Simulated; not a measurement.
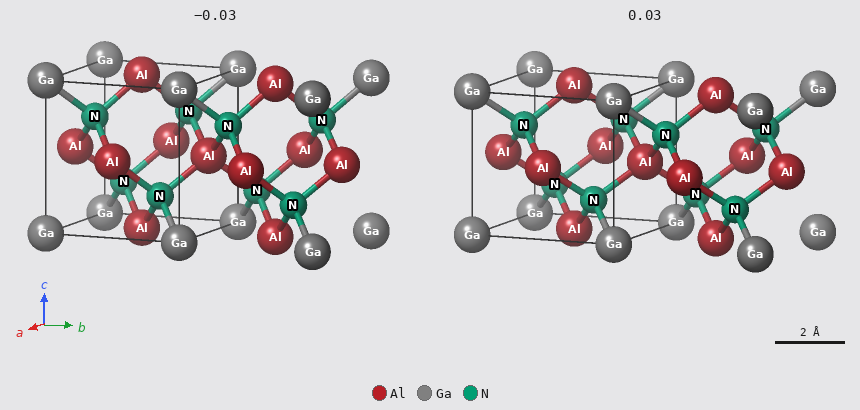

Solid Al3GaN4 (set up in P-43m), under biaxial strain in the a–b plane (c and atoms relaxed), with energies (extrapolated to zero smearing) counted from the relaxed crystal, which is the row at zero. The picture shows the first and the last member. A ball-and-stick model of the cell of the calculation, repeated 1 × 2 × 1 with one cell outlined, seen slightly off an axis.

Computed with an electronic-structure code: DFT PBEsol, scalar-relativistic, plane waves, PAW. Set-up: plane-wave cutoff 420 eV; k-point mesh 6 × 6 × 6; occupations gaussian; smearing width 0.02 eV; no spin polarisation; force threshold 0.008 eV/Å.

| strain | energy (meV/atom) | a (Å) | c (Å) | band gap (eV) |
| --- | --- | --- | --- | --- |
| −0.03 | 17.61 | 4.275 | 4.543 | 3.12 |
| −0.015 | 4.22 | 4.341 | 4.478 | 3.22 |
| 0.0 | 0.00 | 4.407 | 4.407 | 3.32 |
| 0.015 | ? | ? | ? | ? |
| 0.03 | 14.63 | 4.539 | 4.252 | 2.98 |

Question: One row is withheld. What does the calculation give there?

Answer: A parabola through three neighbouring rows (−0.015, 0.0, 0.03) gives, with Lagrange weights, (−0.3333)(4.22) + (1.0000)(0.00) + (0.3333)(14.63) = 3.47 meV/atom. The calculation gives 3.79 meV/atom (a = 4.473 Å, c = 4.332 Å). The estimate is 0.32 meV/atom too low. For the gap a parabola through the rows −0.015, 0.0, 0.03 gives 3.24 eV, and the calculation 3.14 eV (semilocal gaps, lower than measured ones as a rule). From the first member to the last: Ga–N 1.931 → 1.966 Å, Al–N 1.878 → 1.912 Å.

The whole series:

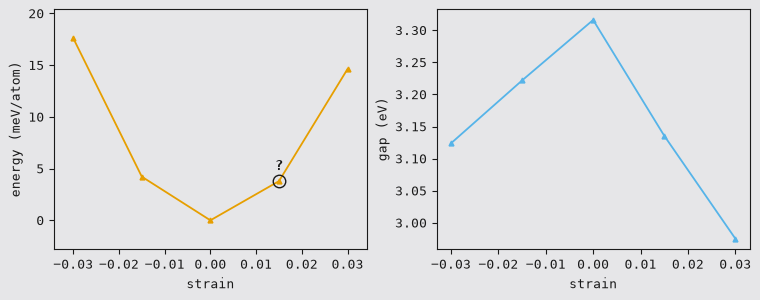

Whether another phase lies lower wasn't checked.

Wall time of the runs with 8 atoms in the input, where recorded: PBEsol single point, 3.3 s on 2 threads of Arm Neoverse V1; PBEsol cell relaxation (4 runs), 26 to 31 s each on 2 threads of Intel Xeon at 2.7 GHz. Launch command: `dft run input.yaml --threads 2 --pin off --max-ram 5120MiB --backend cpu --events-out ev --progress --plain --runs-dir out`. The times give a sense of scale, and aren't a controlled comparison. The hosts were shared, and the program was a development build.
